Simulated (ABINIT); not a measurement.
## Run report: WSi2, positron calculation (part 2 of 2)

The same run, continued: WSi2 (I4/mmm, 3 atoms in the cell); Kohn-Sham DFT of a periodic cell, LDA, JTH PAW LDA v2.0, no spin polarisation (ABINIT 10.8.3); cutoff 435.38 eV, 8×8×8 k-mesh, fermi-dirac of 0.05 eV. The structure derives from an entry of the Crystallography Open Database.

Geometry of the input (Å; fractional positions):
```
-1.5934  1.5934  3.8851
1.5934  -1.5934  3.8851
1.5934  1.5934  -3.8851
W  0.0000  0.0000  0.0000
Si 0.6652  0.6652  0.0000
Si 0.3348  0.3348  -0.0000
```

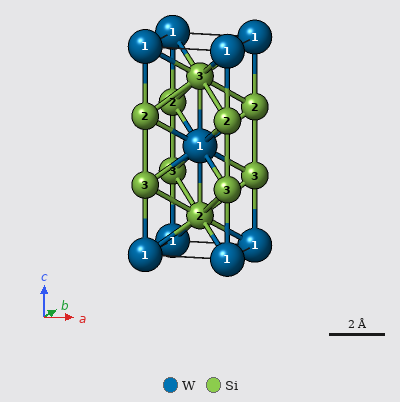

Figure 1. The structure (ball-and-stick view of the cell 2 times as large as that of the calculation, set on its symmetry axes, seen slightly off an axis; atoms are numbered from 1 in the order of the input). An atom can appear more than once, as a periodic image.

### The program's output, continued
```
--- !ResultsGS
iteration_state: {dtset: 1, }
comment   : Summary of ground state results
lattice_vectors:
- [ -3.0111135,   3.0111135,   7.3417802, ]
- [  3.0111135,  -3.0111135,   7.3417802, ]
- [  3.0111135,   3.0111135,  -7.3417802, ]
lattice_lengths: [   8.48736,    8.48736,    8.48736, ]
lattice_angles: [138.441, 138.441,  60.229, ] # degrees, (23, 13, 12)
lattice_volume:   2.6626595E+02
convergence: {deltae: -4.803E-11, res2:  4.697E-11, residm:  2.942E-06, diffor: null, }
etotal    :  -7.74249652E+01
entropy   :   0.00000000E+00
fermie    :   4.03602047E-01
cartesian_stress_tensor: # hartree/bohr^3
- [ -7.73656675E-07,   0.00000000E+00,   0.00000000E+00, ]
- [  0.00000000E+00,  -7.73656675E-07,   0.00000000E+00, ]
- [  0.00000000E+00,   0.00000000E+00,   4.57043290E-06, ]
pressure_GPa:  -2.9648E-02
xred      :
- [  0.0000E+00,   0.0000E+00,   0.0000E+00,  W]
- [  6.6519E-01,   6.6519E-01,  -2.6365E-17, Si]
- [  3.3481E-01,   3.3481E-01,  -1.3270E-17, Si]
cartesian_forces: # hartree/bohr
- [ -2.40044570E-20,  -2.40044570E-20,   4.29792711E-31, ]
- [  5.49548450E-20,   2.17585171E-19,  -3.42163778E-04, ]
- [ -3.09503880E-20,  -1.93580714E-19,   3.42163778E-04, ]
force_length_stats: {min:   3.39474286E-20, max:   3.42163778E-04, mean:   2.28109185E-04, }
...

 Integrated electronic density in atomic spheres:
 ------------------------------------------------
 Atom  Sphere_radius  Integrated_density
    1        2.41189         11.93926383
    2        1.90945          1.60305089
    3        1.90945          1.60305089

================================================================================

 ----iterations are completed or convergence reached----

 Mean square residual over all n,k,spin=   85.411E-10; max=  29.416E-07
 reduced coordinates (array xred) for    3 atoms
       0.000000000000      0.000000000000      0.000000000000
       0.665190230000      0.665190230000     -0.000000000000
       0.334809770000      0.334809770000     -0.000000000000
 rms dE/dt=  2.0511E-03; max dE/dt=  2.5121E-03; dE/dt below (all hartree)
    1      -0.000000000000     -0.000000000000     -0.000000000000
    2       0.002512091251      0.002512091251     -0.002512091251
    3      -0.002512091251     -0.002512091251      0.002512091251

 cartesian coordinates (angstrom) at end:
    1      0.00000000000000     0.00000000000000     0.00000000000000
    2      0.00000000000000    -0.00000000000000     5.16866481029987
    3     -0.00000000000000     0.00000000000000     2.60154072970013

 cartesian forces (hartree/bohr) at end:
    1     -0.00000000000000    -0.00000000000000     0.00000000000000
    2      0.00000000000000     0.00000000000000    -0.00034216377779
    3     -0.00000000000000    -0.00000000000000     0.00034216377779
 frms,max,avg= 1.6129755E-04 3.4216378E-04   0.000E+00  0.000E+00  0.000E+00 h/b

 cartesian forces (eV/Angstrom) at end:
    1     -0.00000000000000    -0.00000000000000     0.00000000000000
    2      0.00000000000000     0.00000000000000    -0.01759476888133
    3     -0.00000000000000    -0.00000000000000     0.01759476888133
 frms,max,avg= 8.2942536E-03 1.7594769E-02   0.000E+00  0.000E+00  0.000E+00 e/A
 length scales=  1.889726125908  1.889726125908  1.889726125908 bohr
              =  1.000000000000  1.000000000000  1.000000000000 angstroms
 Fermi (or HOMO) energy (hartree) =   0.40360   Average Vxc (hartree)=  -0.46674
 Eigenvalues (hartree) for nkpt=  59  k points:
 kpt#   1, nband= 15, wtk=  0.00195, kpt=  0.0000  0.0000  0.0000 (reduced coord)
  -2.30419   -0.99130   -0.98977   -0.98977   -0.11574    0.15058    0.27115    0.28021
   0.30070    0.30070    0.43065    0.51347    0.51806    0.52455    0.52455
      occupation numbers for kpt#   1
   2.00000    2.00000    2.00000    2.00000    2.00000    2.00000    2.00000    2.00000
   2.00000    2.00000    0.00000    0.00000    0.00000    0.00000    0.00000
 prteigrs : prtvol=0 or 1, do not print more k-points.

--- !EnergyTerms
iteration_state     : {dtset: 1, }
comment             : Components of total free energy in Hartree
kinetic             :  1.03679553957950E+01
hartree             :  1.58508219428501E+01
xc                  : -1.26048802540653E+01
Ewald energy        : -6.31478546695169E+01
psp_core            :  4.47207287090583E+00
local_psp           : -3.91056110231274E+01
PAW spherical_terms :  6.74261466265162E+00
internal            : -7.74248810745070E+01
'-kT*entropy'       : -8.44534498956867E-05
total_energy        : -7.74249655279569E+01
total_energy_eV     : -2.10684064206300E+03
...

--- !EnergyTermsDC
iteration_state     : {dtset: 1, }
comment             : '"Double-counting" decomposition of free energy'
band_energy         : -7.55250036350959E+00
Ewald energy        : -6.31478546695169E+01
psp_core            :  4.47207287090583E+00
xc_dc               : -2.04196094356714E+01
PAW spherical_terms :  9.22301085337357E+00
internal            : -7.74248807444185E+01
'-kT*entropy'       : -8.44534498956867E-05
total_energy_dc     : -7.74249651978684E+01
total_energy_dc_eV  : -2.10684063308083E+03
...

--- !EnergyTermsWithPAWCore
iteration_state     : {dtset: 1, }
comment             : 'Components of total free energy, including PAW core contributions'
Total energy        : -1.67116869825113E+04
Total energy DC     : -1.67116869821813E+04
Total energy (eV)   : -4.54748169303049E+05
Total energy DC (eV): -4.54748169294067E+05
...

 Cartesian components of stress tensor (hartree/bohr^3)
  sigma(1 1)= -7.73656675E-07  sigma(3 2)=  0.00000000E+00
  sigma(2 2)= -7.73656675E-07  sigma(3 1)=  0.00000000E+00
  sigma(3 3)=  4.57043290E-06  sigma(2 1)=  0.00000000E+00

-Cartesian components of stress tensor (GPa)         [Pressure= -2.9648E-02 GPa]
- sigma(1 1)= -2.27617652E-02  sigma(3 2)=  0.00000000E+00
- sigma(2 2)= -2.27617652E-02  sigma(3 1)=  0.00000000E+00
- sigma(3 3)=  1.34466778E-01  sigma(2 1)=  0.00000000E+00

================================================================================
== DATASET  2 ==================================================================

--- !DatasetInfo
iteration_state: {dtset: 2, }
dimensions: {natom: 3, nkpt: 1, mband: 1, nsppol: 1, nspinor: 1, nspden: 1, mpw: 421, }
cutoff_energies: {ecut:  16.0, pawecutdg:  32.0, }
electrons: {nelect:   1.00000000E+00, charge:   0.00000000E+00, occopt:   2.00000000E+00, tsmear:   1.00000000E-02, }
meta: {optdriver: 0, ionmov: 0, optcell: 0, iscf: 17, paral_kgb: 0, }
...

 mkfilename : getden/=0, take file _DEN from output of DATASET   1.

 Exchange-correlation functional for the present dataset will be:
  LDA: Perdew-Wang 92 LSD fit to Ceperley-Alder data - ixc=7
  J.P.Perdew and Y.Wang, PRB 45, 13244 (1992)

 Real(R)+Recip(G) space primitive vectors, cartesian coordinates (Bohr,Bohr^-1):
 R(1)= -3.0111135  3.0111135  7.3417802  G(1)=  0.0000000  0.1660515  0.0681034
 R(2)=  3.0111135 -3.0111135  7.3417802  G(2)=  0.1660515  0.0000000  0.0681034
 R(3)=  3.0111135  3.0111135 -7.3417802  G(3)=  0.1660515  0.1660515  0.0000000
 Unit cell volume ucvol=  2.6626595E+02 bohr^3
 Angles (23,13,12)=  1.38440560E+02  1.38440560E+02  6.02289268E+01 degrees

 Coarse grid specifications (used for wave-functions):

 getcut: wavevector=  0.0000  0.0000  0.0000  ngfft=  32  32  32
         ecut(hartree)=     16.000   => boxcut(ratio)=   2.09390

 Fine grid specifications (used for densities):

 getcut: wavevector=  0.0000  0.0000  0.0000  ngfft=  45  45  45
         ecut(hartree)=     32.000   => boxcut(ratio)=   2.03793

--- Pseudopotential description ------------------------------------------------
- pspini: atom type   1  psp file is ./W.LDA_PW-JTH.xml
 Pseudopotential format is: paw10
 basis_size (lnmax)=  6 (lmn_size= 18), orbitals=   0   0   1   1   2   2
 Spheres core radius: rc_sph= 2.41188978
 Shapefunction is BESSEL type: shapef(r,l)=aa(1,l)*jl(q(1,l)*r)+aa(2,l)*jl(q(2,l)*r)
 Radius for shape functions =  2.10354610
 Compensation charge density is not taken into account in XC energy/potential

- pspini: atom type   2  psp file is ./Si.LDA_PW-JTH.xml
 Pseudopotential format is: paw10
 basis_size (lnmax)=  4 (lmn_size=  8), orbitals=   0   0   1   1
 Spheres core radius: rc_sph= 1.90944987
 Shapefunction is BESSEL type: shapef(r,l)=aa(1,l)*jl(q(1,l)*r)+aa(2,l)*jl(q(2,l)*r)
 Radius for shape functions =  1.60149249
 Compensation charge density is not taken into account in XC energy/potential

--------------------------------------------------------------------------------

================================================================================

--- !BeginCycle
iteration_state: {dtset: 2, }
solver: {iscf: 17, nstep: 80, nline: 10, wfoptalg: 10, }
tolerances: {toldfe: 1.00E-07, }
...

     iter   Etot(hartree)      deltaE(h)  residm     nres2
 ETOT  1  -77.544847320603    -7.754E+01 1.448E+01 7.856E-01
 ETOT  2  -77.830853397991    -2.860E-01 9.196E-03 1.708E-01
 ETOT  3  -77.832274440092    -1.421E-03 6.710E-05 5.007E-02
 ETOT  4  -77.832285246265    -1.081E-05 4.684E-07 4.233E-04
 ETOT  5  -77.832285362031    -1.158E-07 7.420E-09 7.910E-05
 ETOT  6  -77.832285362314    -2.829E-10 2.064E-10 2.101E-06
 ETOT  7  -77.832285362326    -1.177E-11 3.278E-13 8.332E-08

 At SCF step    7, etot is converged :
  for the second time, diff in etot=  1.177E-11 < toldfe=  1.000E-07

--- !ResultsGS
iteration_state: {dtset: 2, }
comment   : Summary of ground state results
lattice_vectors:
- [ -3.0111135,   3.0111135,   7.3417802, ]
- [  3.0111135,  -3.0111135,   7.3417802, ]
- [  3.0111135,   3.0111135,  -7.3417802, ]
lattice_lengths: [   8.48736,    8.48736,    8.48736, ]
lattice_angles: [138.441, 138.441,  60.229, ] # degrees, (23, 13, 12)
lattice_volume:   2.6626595E+02
convergence: {deltae: -1.177E-11, res2:  8.332E-08, residm:  3.278E-13, diffor:  0.000E+00, }
etotal    :  -7.78322854E+01
entropy   :   0.00000000E+00
fermie    :  -4.07320164E-01
cartesian_stress_tensor: null
pressure_GPa: null
xred      :
- [  0.0000E+00,   0.0000E+00,   0.0000E+00,  W]
- [  6.6519E-01,   6.6519E-01,  -2.6365E-17, Si]
- [  3.3481E-01,   3.3481E-01,  -1.3270E-17, Si]
cartesian_forces: null
force_length_stats: {min: null, max: null, mean: null, }
...

 Integrated electronic density in atomic spheres:
 ------------------------------------------------
 Atom  Sphere_radius  Integrated_density
    1        2.41189          0.14986719
    2        1.90945          0.03408275
    3        1.90945          0.03408275

--------------------------------------------------------------------------------
 Results for electron-positron annihilation:

 # Zero-positron density limit of Arponen and Pajanne fitted by Sterne & Kaiser
   Ref.: P.A. Sterne and J.H. Kaiser, Phys. Rev. B 43, 13892 (1991)
 # Enhancement factor of Sterne & Kaiser
   Ref.: P.A. Sterne and J.H. Kaiser, Phys. Rev. B 43, 13892 (1991)

 Positron lifetime                         (ps)   =  1.08598427E+02
 Positron lifetime with IPM for core elec. (ps)   =  1.10592758E+02
 Annihilation rate                         (ns-1) =  9.20823652E+00
 Annihilation rate with IPM for core elec. (ns-1) =  9.04218341E+00

 Annihilation rate core/valence decomposition:
   Core    contribution to ann.rate          (ns-1) =  7.39915758E-01
   Valence contribution to ann.rate          (ns-1) =  8.46832076E+00
   Core    contribution to ann.rate with IPM (ns-1) =  5.24582035E-01
   Valence contribution to ann.rate with IPM (ns-1) =  8.51760138E+00

 Annihilation rate PAW decomposition:
   Plane-wave contribution to ann.rate          (ns-1) =  9.40637574E+00
   Plane-wave valence contribution to ann.rate  (ns-1) =  8.30845319E+00
   On-site core contribution to ann.rate        (ns-1) = -3.58006786E-01
   On-site valence contribution to ann.rate     (ns-1) =  1.59867568E-01
   Plane-wave contribution to ann.rate with IPM (ns-1) =  9.00958362E+00
   Plane-wave core contrb. to ann.rate with IPM (ns-1) =  5.87408612E-01

      (*) IPM=Independent particle Model

================================================================================

 ----iterations are completed or convergence reached----

 Mean square residual over all n,k,spin=   32.777E-14; max=  32.777E-14
 reduced coordinates (array xred) for    3 atoms
       0.000000000000      0.000000000000      0.000000000000
       0.665190230000      0.665190230000     -0.000000000000
       0.334809770000      0.334809770000     -0.000000000000
 rms dE/dt=  0.0000E+00; max dE/dt=  0.0000E+00; dE/dt below (all hartree)
    1       0.000000000000      0.000000000000      0.000000000000
    2       0.000000000000      0.000000000000      0.000000000000
    3       0.000000000000      0.000000000000      0.000000000000

 cartesian coordinates (angstrom) at end:
    1      0.00000000000000     0.00000000000000     0.00000000000000
    2      0.00000000000000    -0.00000000000000     5.16866481029987
    3     -0.00000000000000     0.00000000000000     2.60154072970013
 length scales=  1.889726125908  1.889726125908  1.889726125908 bohr
              =  1.000000000000  1.000000000000  1.000000000000 angstroms
 Fermi (or HOMO) energy (hartree) =  -0.40732   Average Vxc (hartree)=  -0.36905
 Eigenvalues (hartree) for nkpt=   1  k points:
 kpt#   1, nband=  1, wtk=  1.00000, kpt=  0.0000  0.0000  0.0000 (reduced coord)
  -0.40732

--- !EnergyTerms
iteration_state     : {dtset: 2, }
comment             : Components of total free energy in Hartree
kinetic             :  2.22808140768045E-01
local_psp           : -4.62479485690931E-01
PAW spherical_terms : -1.61514245046538E-02
positronic          : -2.55822769427541E-01
electronic          : -7.74249651978684E+01
electron_positron_interaction: -1.51740562935214E-01
total_energy        : -7.78325285302312E+01
total_energy_eV     : -2.11793099633746E+03
...

--- !EnergyTermsDC
iteration_state     : {dtset: 2, }
comment             : '"Double-counting" decomposition of free energy'
band_energy         : -4.07320164456209E-01
PAW spherical_terms :  0.00000000000000E+00
electron_positron_dc:  1.51740562933988E-01
positronic          : -2.55579601522217E-01
electronic          : -7.74249651978684E+01
electron_positron_interaction: -1.51740562935214E-01
total_energy_dc     : -7.78322853623258E+01
total_energy_dc_eV  : -2.11792437940166E+03
...

== END DATASET(S) ==============================================================
================================================================================

 -outvars: echo values of variables after computation  --------
            acell      1.8897261259E+00  1.8897261259E+00  1.8897261259E+00 Bohr
           etotal1    -7.7424965198E+01
           etotal2    -7.7832285362E+01
            fcart1    -2.4004456987E-20 -2.4004456987E-20  4.2979271133E-31
                       5.4954844968E-20  2.1758517084E-19 -3.4216377779E-04
                      -3.0950387981E-20 -1.9358071385E-19  3.4216377779E-04
            fcart2     9.9999999999E+99  9.9999999999E+99  9.9999999999E+99
                       9.9999999999E+99  9.9999999999E+99  9.9999999999E+99
                       9.9999999999E+99  9.9999999999E+99  9.9999999999E+99
            rprim     -1.5934126500E+00  1.5934126500E+00  3.8851027700E+00
                       1.5934126500E+00 -1.5934126500E+00  3.8851027700E+00
                       1.5934126500E+00  1.5934126500E+00 -3.8851027700E+00
           strten1    -7.7365667505E-07 -7.7365667505E-07  4.5704328966E-06
                       0.0000000000E+00  0.0000000000E+00  0.0000000000E+00
           strten2     9.9999999999E+99  9.9999999999E+99  9.9999999999E+99
                       9.9999999999E+99  9.9999999999E+99  9.9999999999E+99
           xangst      0.0000000000E+00  0.0000000000E+00  0.0000000000E+00
                       3.4538971945E-18 -8.7473794828E-17  5.1686648103E+00
                      -6.6608686490E-17  2.4319005533E-17  2.6015407297E+00
             xred      0.0000000000E+00  0.0000000000E+00  0.0000000000E+00
                       6.6519023000E-01  6.6519023000E-01 -2.6364764216E-17
                       3.3480977000E-01  3.3480977000E-01 -1.3270159791E-17
 Calculation completed.
```

Command: `abinit run.abi > log 2>&1`.
